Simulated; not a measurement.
**A series of single points on ZrAl**

System: ZrAl (Cmcm, 4 atoms in the cell).
Method: Kohn-Sham DFT of a periodic cell, PBE, built-in PAW, no spin polarisation.

The 6 runs differ only in the geometry, by an even scaling of the cell at fixed fractional positions. The structure derives from a Materials Project entry.

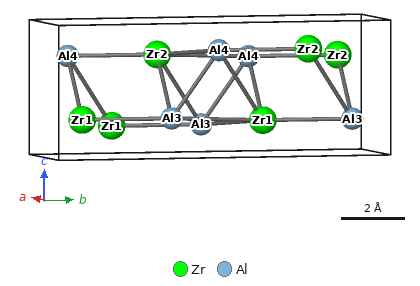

Figure 1. The structure of run 4 (ball-and-stick view of the cell 2 times as large as that of the calculation, set on its symmetry axes, seen at an oblique angle; atoms are numbered from 1 in the order of the input).

### Input of run 4
```yaml
crystal:
  lattice:
    - [1.7005271161, -5.483914922, 0.0]
    - [1.7005271161, 5.483914922, 0.0]
    - [0.0, 0.0, 4.2913387794]
  atoms:
    - { symbol: Zr, position: [0.84067866, 0.15932134, 0.25] }
    - { symbol: Zr, position: [0.15932134, 0.84067866, 0.75] }
    - { symbol: Al, position: [0.57127748, 0.42872252, 0.25] }
    - { symbol: Al, position: [0.42872252, 0.57127748, 0.75] }
hamiltonian:
  xc: pbe
  pseudopotentials: { kind: paw }
kpoints:
  mp_grid: { grid: [8, 8, 6] }
scf:
  occupations: { method: fermi_dirac, width: 0.05 }
output:
  forces: true
  stress: true
  eigenvalues: true
```

Command:
```bash
dft run input.yaml --threads 2 --pin off --max-ram 5120MiB --backend cpu --events-out ev --progress --plain --runs-dir out
```

Lattice vectors (Å) and fractional positions of run 4:
```
   1.700527   -5.483915    0.000000
   1.700527    5.483915    0.000000
   0.000000    0.000000    4.291339
Zr  0.840679  0.159321  0.250000
Zr  0.159321  0.840679  0.750000
Al  0.571277  0.428723  0.250000
Al  0.428723  0.571277  0.750000
```

Run 3 differs from it as follows:
```diff
-    - [1.7005271161, -5.483914922, 0.0]
-    - [1.7005271161, 5.483914922, 0.0]
-    - [0.0, 0.0, 4.2913387794]
+    - [1.6893391138, -5.4478354898, 0.0]
+    - [1.6893391138, 5.4478354898, 0.0]
+    - [0.0, 0.0, 4.26310547]
```

### Results, with one run withheld

```csv
run,volume per atom (Å³),"free energy per atom, from the lowest run given (meV)",pressure (GPa)
1,18.440,30.94,8.44
2,19.225,3.36,3.00
3,19.617,?,?
4,20.010,0.00,−1.48
5,20.402,6.02,−3.40
6,20.794,16.52,−5.15
```

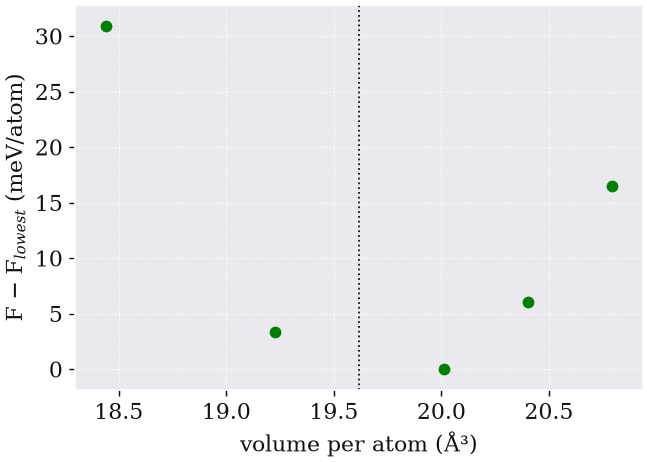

Figure 2. Free energy per atom of the runs given; the dotted line marks run 3.

Fit the runs given and predict run 3.

A cubic polynomial in V^(−2/3) (the Birch–Murnaghan form), fitted to the 5 runs given, misses them by under 0.01 meV per atom. With x = V^(−2/3) − 0.13689 Å⁻², it reads F = −1.2869 − 83.528 x + 8.0588e+05 x² − 2.1789e+05 x³ (meV per atom). At run 3 it gives −1.05 meV per atom, and the run itself gives −1.06. The slope of the fit gives a pressure −dF/dV of 0.65 GPa there, and the run prints 0.65 GPa. The fit has its minimum at 19.733 Å³ per atom, where V d²F/dV² gives 109 GPa. Cell shape and fractional positions are held, so this is the stiffness under even scaling; the relaxed bulk modulus wasn't computed.

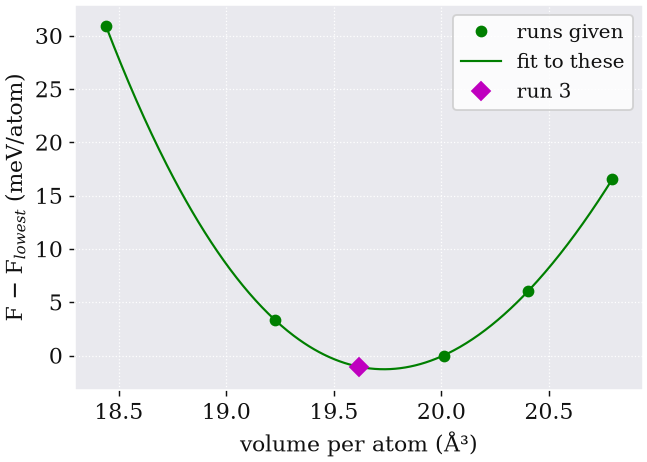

Figure 3. The fit and the withheld run.

### Output, shortened to warnings, some set-up lines, iterations and results (run 3)
```
Basis set: ecut = 420 eV, 1537 PW (Γ), exchange–correlation on 80×80×60 points (8 copies of the dense FFT grid, shifted against one another)
Symmetry: 8 space group operations
k-points: 84 of 384
Initial density: superposition of atomic densities (neutral atoms: chi_scale 0, normalization atom), corrected by the library's trained network
[...]
SCF iter   1: F=—  HF=-9444.580688 eV  |F-HF|=—  |Δ(HF+E_count)|=         —  Δρ=2.62e-3  dr2=1.07e-2  ethr=1.77e-3  ⟨swp⟩=6.2  Hψ=8101  notcnv=0
SCF iter   2: F=—  HF=-9444.578830 eV  |F-HF|=—  |Δ(HF+E_count)|=   1.86e-3  Δρ=1.52e-3  dr2=3.87e-3  ethr=3.55e-5  ⟨swp⟩=1.0  Hψ=2270  notcnv=0
SCF iter   3: F=—  HF=-9444.578046 eV  |F-HF|=—  |Δ(HF+E_count)|=   7.84e-4  Δρ=2.53e-4  dr2=8.37e-5  ethr=1.29e-5  ⟨swp⟩=2.0  Hψ=2127  notcnv=0
SCF iter   4: F=—  HF=-9444.577970 eV  |F-HF|=—  |Δ(HF+E_count)|=   7.65e-5  Δρ=5.57e-5  dr2=1.70e-6  ethr=2.79e-7  ⟨swp⟩=2.3  Hψ=2799  notcnv=0
SCF iter   5: F=—  HF=-9444.577969 eV  |F-HF|=—  |Δ(HF+E_count)|=   3.41e-7  Δρ=1.42e-5  dr2=1.71e-7  ethr=5.67e-9  ⟨swp⟩=2.1  Hψ=2378  notcnv=0
SCF iter   6: F=-9444.577969 eV  HF=-9444.577969 eV  |F-HF|=1.73e-9  |Δ(HF+E_count)|=   1.81e-8  Δρ=3.18e-6  dr2=6.87e-9  ethr=3.33e-10  ⟨swp⟩=4.4  Hψ=5259  notcnv=0
SCF 1 converged in 6 iterations: F = -9444.577969 eV  dr2 = 6.87e-9
SCF converged after 6 iterations
Free energy (F): -9444.577969 eV
Harris-Foulkes:  -9444.577969 eV  (|F-HF|=1.73e-9)
Internal energy: -9444.560830 eV  (E = F + TS)
E sigma→0 (E₀):  -9444.569400 eV
Entropy (-TS):   -0.017139 eV (-4.285 meV/atom)
Fermi energy:    11.069781 eV
--- Per-component energies (eV) ---
  E_band       = -215.465165
  E_kinetic    = 710.889830
  E_local      = -1540.342124  (includes V_loc(G=0)·N_el)
  E_nonlocal   = 180.937113
  E_hartree    = 520.773548
  E_xc         = -403.071824
  E_vxc        = -440.074058  (∫ρ·V_xc dr)
  E_paw        = -6843.203324  (= ΣΔE_a)
  E_vpaw       = -168.423162  (= ΣTr[D̂ρ^β])
  E_aug_tail   = 0.000044  (compensation charges beyond the density's cutoff)
  E_ewald      = -2070.544093
  E_smearing   = -0.017139  (= −TS)
  E_closure    = -0.000000  (closes the sum)
  Σ components = -9444.577969   (vs F -9444.577969, Δ=0.00e0)
--- Forces (eV/Å), atoms counted from 1 ---
  atom   1  Zr     0.00000000     0.05772951     0.00000000
  atom   2  Zr     0.00000000    -0.05772951     0.00000000
  atom   3  Al     0.00000000    -0.05860193     0.00000000
  atom   4  Al     0.00000000     0.05860193     0.00000000
  max |Σ_I F_I| component: 0.00e0 eV/Å
--- Stress (GPa, compression-positive) ---
       -0.157724       0.000000       0.000000
        0.000000       0.888776       0.000000
        0.000000       0.000000       1.216466
  P = ⅓ Tr σ = 0.6492 GPa (6.492 kbar)
```

Time and hardware: 6 timed runs behind this (PBE single point; inputs of 4 atoms) took 1 to 1.1 s of wall time each (median 1.1 s), on 2 threads of AMD EPYC 9B45 (Zen 5). The hosts were shared, and the program was a development build.
